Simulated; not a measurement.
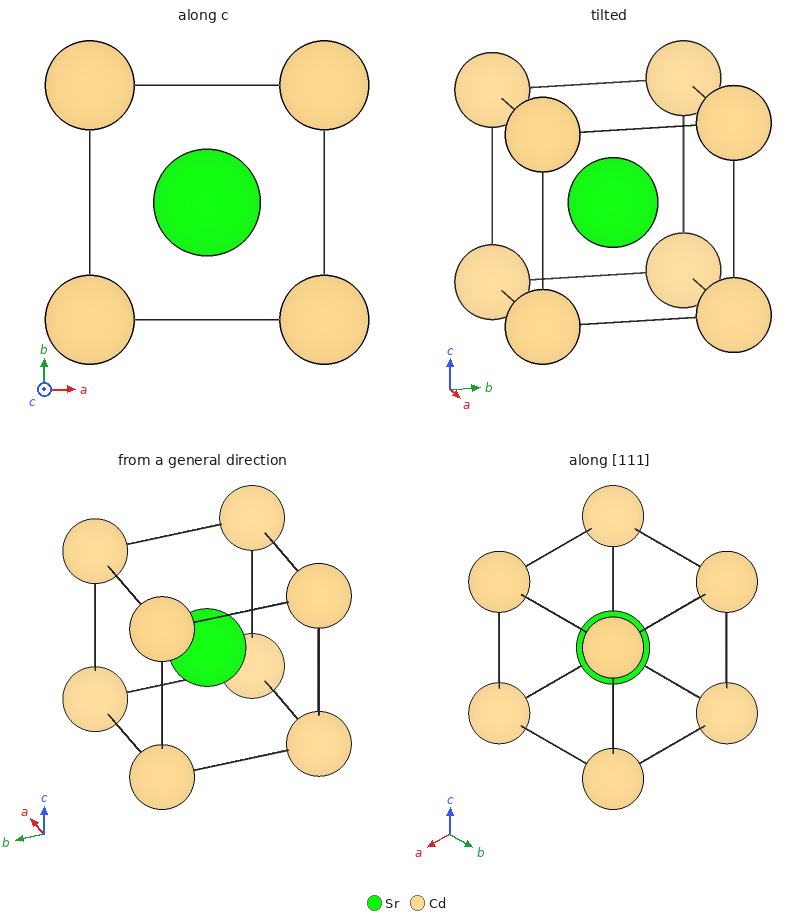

Structure drawing (spheres-only), viewed along the c axis, slightly off an axis, from a general direction and along [111]. Thin lines show the conventional unit cell, with boundary atoms drawn in all their periodic places.

Edges and angles: a = 4.056 Å, b = 4.056 Å, c = 4.056 Å, α = 90.00°, β = 90.00°, γ = 90.00°.

**Determine the stoichiometry.**

SrCd. The cell holds 1 Sr, 1 Cd, counting shared atoms by their share.

**Determine the space group.**

Pm-3m (No. 221), with Sr on 1b and Cd on 1a.

**What is the name of this structure type?**

Caesium chloride (CsCl, B2) type.

The structure comes from a structure as deposited in the Crystallography Open Database. The cell was then strained or its atoms displaced on purpose. It was the input of a calculation with the program.

Run time: the run behind this (2 atoms in its input) took 8 s of wall time on one thread of Arm Neoverse N1, with a peak memory of 0.38 GiB. The host was shared, and the program was a development build.
